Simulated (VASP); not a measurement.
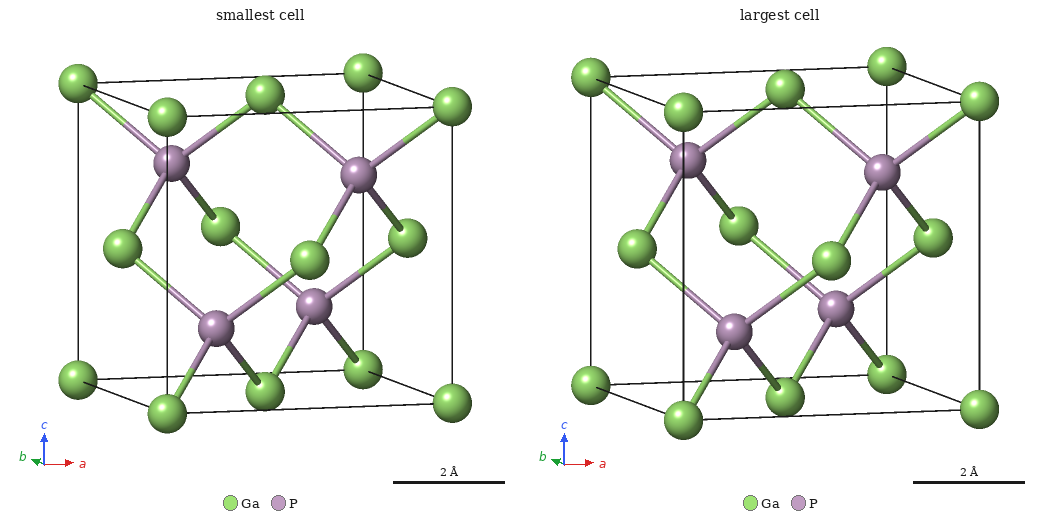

GaP, zinc blende type, space group F-43m (No. 216), relaxed (cell and atoms, zero pressure) with nine functionals; the smallest and the largest of the relaxed conventional cells are drawn to one scale (sticks follow a distance rule). The start was a structure as deposited in the Crystallography Open Database.

Alike in all runs: VASP 6.6.1; cutoff 600 eV; k mesh 8 × 8 × 8 on the run's cell of 2 atoms; occupations fermi-dirac, width 0.05 eV; no spin polarisation; no spin-orbit coupling. LDA runs use LDA potentials, the others PBE ones.

| level | volume (Å³/atom) | a (Å) | gap (eV) |
| --- | --- | --- | --- |
| SCAN | 20.19 | 5.446 | 1.87 |
| optB88-vdW | 20.78 | 5.498 | 1.49 |
| RPBE | 21.41 | 5.553 | 1.50 |
| AM05 | 20.14 | 5.442 | 1.59 |
| BLYP | 21.97 | 5.601 | 1.05 |
| vdW-DF-cx | ? | ? | ? |
| rev-vdW-DF2 | 20.53 | 5.476 | 1.57 |
| LDA | 19.61 | 5.393 | 1.43 |
| PBE | 20.86 | 5.505 | 1.58 |

Question: Fill in the row of vdW-DF-cx.

Answer: Volume 20.24 Å³/atom; a 5.451 Å; gap 1.58 eV. That is between SCAN and rev-vdW-DF2 in volume.

Question: Order the levels by the relaxed volume, smallest first.

Answer: LDA (19.61 Å³/atom), AM05 (20.14 Å³/atom), SCAN (20.19 Å³/atom), vdW-DF-cx (20.24 Å³/atom), rev-vdW-DF2 (20.53 Å³/atom), optB88-vdW (20.78 Å³/atom), PBE (20.86 Å³/atom), RPBE (21.41 Å³/atom), BLYP (21.97 Å³/atom). Rows within a few tenths of a per cent can't be told apart.

Gaps are the least found among the computed k-points, which can miss the band edges.

Caveat: rows whose functional differs from that of their potentials carry a shift in pressure and volume, which can reorder them.

Timing: 9 timed runs behind this (inputs of 2 atoms) took 23 s to 2.9 min of wall time each (median 34 s), on one MPI rank of AMD EPYC 9R45 (Zen 5). Among them: LDA cell relaxation, 23 s; RPBE cell relaxation, 29 s; AM05 cell relaxation, 30 s; BLYP cell relaxation, 62 s; optB88-vdW cell relaxation, 83 s; SCAN cell relaxation, 2.9 min. Launch command: `mpirun -np 1 vasp_std > vasp.out`. Each time covers all that its run computed. The hosts were shared, so the times are rough.
